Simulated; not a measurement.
**Single-point calculation of Si**

System: Si (2 atoms in the cell).
Method: DFT PBE, scalar-relativistic, plane waves, PAW, no spin polarisation.

The structure derives from an entry of the Crystallography Open Database. It belongs to a series of runs on one base structure; here: strain +0.0150 x Voigt [0, 0, 0, 0, 1, 0], atoms carried along. Figures and captions count atoms from 1; the log counts them from 0 in places.

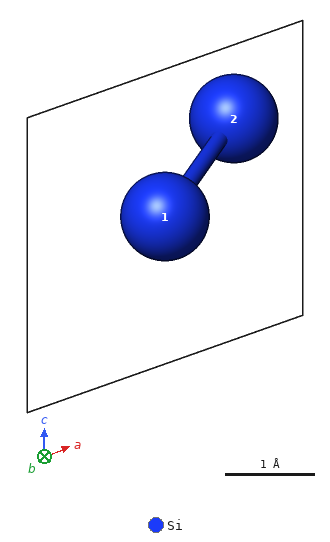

The structure (ball-and-stick view of the reduced cell, along the b axis; atoms are numbered from 1 in the order of the input). An atom can appear more than once, as a periodic image.

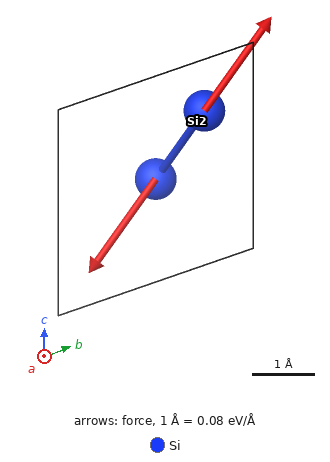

Forces on the atoms as red arrows (ball-and-stick view of the reduced cell, along the a axis; atoms are numbered from 1 in the order of the input). The largest act on Si1, Si2 (0.15 eV/Å). The geometry is not a stationary point of this energy.

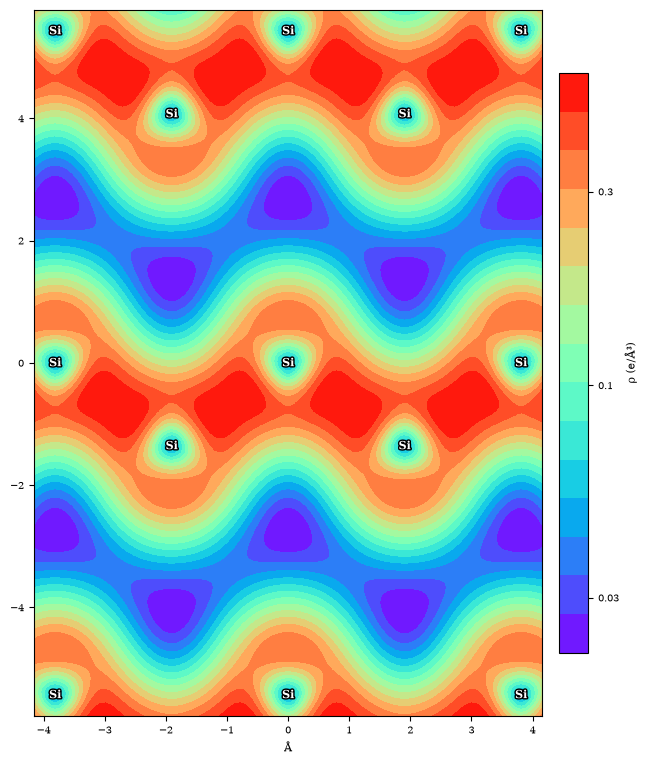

Valence electron density on the (010) plane of the conventional cell. Si–Si (2.34 Å): ρ at the midpoint is about 0.58 e/Å³, a local maximum along the line. Away from the nuclei the density in this plane falls to 0.02 e/Å³ at its lowest. The plotted fields are those of the smooth pseudo-waves, so they aren't physical inside the PAW spheres.

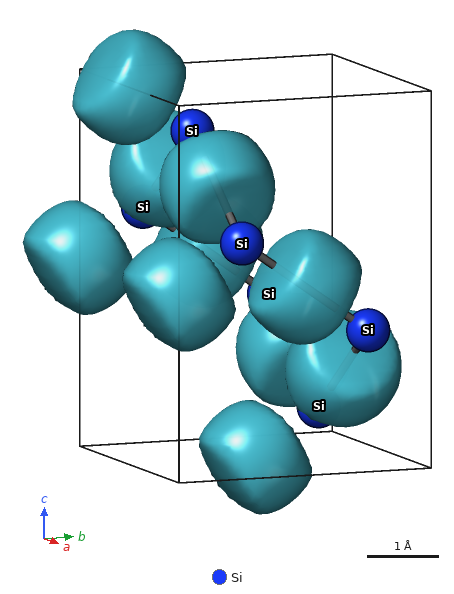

Isosurface of the electron localisation function at 0.7 (cyan), seen slightly off an axis. Only the valence region is drawn (cores and ρ < 0.01 e/Å³ removed). Sticks mark near contacts. The outline is the cell set on symmetry axes. Along the contacts the grid gives the following. Si–Si (2.34 Å): the ELF peaks at about 0.95 between the atoms, which marks localised, shared-pair bonding.

These pictures come from the run below.

### Input
```yaml
crystal:
  lattice:
    - [0.020366025, 2.71547, 2.71547]
    - [2.735836025, 0.0, 2.735836025]
    - [2.71547, 2.71547, 0.020366025]
  atoms:
    - { symbol: Si, position: [0.5, 0.5, 0.5] }
    - { symbol: Si, position: [0.75, 0.75, 0.75] }
basis:
  ecutwfc: 420
kpoints:
  mp_grid: { grid: [10, 10, 10] }
hamiltonian:
  xc: pbe
scf:
  occupations: { method: gaussian, width: 0.05 }
output:
  forces: true
  stress: true
  eigenvalues: true
  write_density: true
  write_potential: true
  elf: true
  volumetric_format: npy
```

Launch command:
```bash
dft run input.yaml --threads 1 --pin off --max-ram 2560MiB --backend cpu --events-out ev --progress --plain --runs-dir out
```

### Output
```
Engine: dft, x86_64-unknown-linux-gnu
Pseudopotentials: kind: paw
Pseudopotential: Si, paw, valence charge 4, recommended cutoff 420 eV (normal), Si.paw
Functional definition: PBE
  parameter kappa = 0.804
  parameter beta = 0.06672455060314922
  exchange = pbe_x(kappa = kappa, mu = beta*pi^2/3)
  correlation = pbe_c(beta = beta)
Crystal: 2 atoms, lattice volume = 40.044 Å³
Basis set: ecut = 420 eV, 757 PW (Γ), exchange–correlation on 54×54×54 points (8 copies of the dense FFT grid, shifted against one another)
Bands: 8, of which v1, the nominal top of the filled ones, is band 4 counted from 1 (3 counted from 0)
Symmetry: 8 space group operations
Space group: Imma (ITA 74), of the structure as read, at distance tolerance 3.4e-5 Å
k-points: 171 of 1000
Non-local potential: Si, projectors of the file, l = 0: 2, l = 1: 2, l = 2: 2
PAW form: soft (Blöchl's): semilocal exchange-correlation on the pseudo side does not see the compensation charge
PAW one-centre angular grid: Si, 110 points (default); XC on 64 Gauss nodes
Initial density: superposition of atomic densities (neutral atoms: chi_scale 0, normalization atom), corrected by the library's trained network
Initial wavefunctions: pseudopotential atomic-orbital guess
Functional: x = pbe(κ = 0.804, μ = 0.2195149727645171), c = pbe(β = 0.06672455060314922)
SCF iter   1: F=—  HF=-1271.610837 eV  |F-HF|=—  |Δ(HF+E_count)|=         —  Δρ=1.14e-3  dr2=2.82e-4  ethr=1.77e-3  ⟨swp⟩=6.1  Hψ=12248  notcnv=0
preconditioner: auto → none  [insulator: Δε(μ)=0.556 eV  Ē_g=9.476 eV  σ=0.050 eV  W_gap=1.00  n_scr=8 (ndim 8)  ℏωp=16.6 eV  f_vac=0.000  D(μ)=0.00/eV (n_scr^D=0)  ε∞_Penn≈4.1]
SCF iter   2: F=—  HF=-1271.611209 eV  |F-HF|=—  |Δ(HF+E_count)|=   3.71e-4  Δρ=4.81e-4  dr2=4.72e-5  ethr=3.53e-6  ⟨swp⟩=2.3  Hψ=3393  notcnv=0
SCF iter   3: F=—  HF=-1271.611256 eV  |F-HF|=—  |Δ(HF+E_count)|=   4.76e-5  Δρ=9.25e-5  dr2=2.22e-6  ethr=5.91e-7  ⟨swp⟩=2.2  Hψ=2079  notcnv=0
SCF iter   4: F=—  HF=-1271.611258 eV  |F-HF|=—  |Δ(HF+E_count)|=   1.20e-6  Δρ=2.21e-5  dr2=1.50e-7  ethr=2.78e-8  ⟨swp⟩=2.0  Hψ=2052  notcnv=0
iter 5 did not close the SCF: its close was put off for the readings that it lacked (scf_convergence_deferred on its scf_iter line)
SCF iter   5: F=-1271.611258 eV  HF=-1271.611258 eV  |F-HF|=8.74e-10  |Δ(HF+E_count)|=   2.75e-8  Δρ=2.70e-6  dr2=1.39e-9  ethr=1.87e-9  ⟨swp⟩=2.0  Hψ=2054  notcnv=0
SCF iter   6: F=-1271.611258 eV  HF=-1271.611258 eV  |F-HF|=8.64e-12  |Δ(HF+E_count)|=   1.08e-9  Δρ=3.51e-7  dr2=3.60e-11  ethr=1.74e-11  ⟨swp⟩=4.5  Hψ=6400  notcnv=0
SCF 1 converged in 6 iterations: F = -1271.611258 eV  dr2 = 3.60e-11
  greatest PAW one-centre occupation: 0.634 electrons in one spin orbital (limit 2), on the Si atom at site 1 (counted from 0), in its partial waves of l = 0
SCF converged after 6 iterations
Free energy (F): -1271.611258 eV
Harris-Foulkes:  -1271.611258 eV  (|F-HF|=8.64e-12)
Internal energy: -1271.611258 eV  (E = F + TS)
E sigma→0 (E₀):  -1271.611258 eV
Fermi energy:    6.521780 eV
--- Per-component energies (eV) ---
  E_band       = 9.321511
  E_kinetic    = 80.851685
  E_local      = -54.848461  (includes V_loc(G=0)·N_el)
  E_nonlocal   = 52.029727
  E_hartree    = 14.923246
  E_xc         = -110.438035
  E_vxc        = -93.567101  (∫ρ·V_xc dr)
  E_paw        = -1025.613076  (= ΣΔE_a)
  E_vpaw       = -4.990865  (= ΣTr[D̂ρ^β])
  E_aug_tail   = 0.000012  (compensation charges beyond the density's cutoff)
  E_ewald      = -228.516355
  E_smearing   = -0.000000  (= −TS)
  E_closure    = 0.000000  (closes the sum)
  Σ components = -1271.611258   (vs F -1271.611258, Δ=0.00e0)
--- Forces (eV/Å), atoms counted from 1 ---
  atom   1  Si    -0.00000000     0.14988681     0.00000000
  atom   2  Si     0.00000000    -0.14988681    -0.00000000
  max |Σ_I F_I| component: 1.56e-17 eV/Å
--- Stress (GPa, compression-positive) ---
        2.040901       0.000000      -1.575326
        0.000000       2.032897      -0.000000
       -1.575326      -0.000000       2.040901
  P = ⅓ Tr σ = 2.0382 GPa (20.382 kbar)
--- Band table (eV; the first three rows and the last of 171) ---
  k-point 0: bands = ["-5.7327", "6.2125", "6.2271", "6.2467", "8.6757", "8.7615", "8.9052", "9.6202"]
  k-point 1: bands = ["-5.6000", "5.1172", "6.0066", "6.0267", "8.7590", "8.9796", "9.1444", "10.5749"]
  k-point 2: bands = ["-5.2080", "3.2564", "5.6185", "5.6316", "8.3935", "9.5057", "9.6527", "12.3106"]
  k-point 170: bands = ["-1.6519", "-1.5258", "3.2996", "3.4576", "6.8546", "7.0232", "16.2938", "16.3768"]
```

### Results in brief

- outcome: converged
- space group (tolerance 0.01 Å): Imma (74)
- electrons treated: 8
- free energy: −1271.6113 eV
- Fermi energy: 6.522 eV
- gap on the k-point mesh: 0.55 eV
- pressure: 2.04 GPa
- largest force (length of the vector): 0.150 eV/Å
- hardware: 1 thread of Intel Xeon @ 2.50GHz (Skylake/Cascade Lake), 189 GiB of memory available, shared host
- wall time: 8.8 s
- peak memory: 0.36 GiB
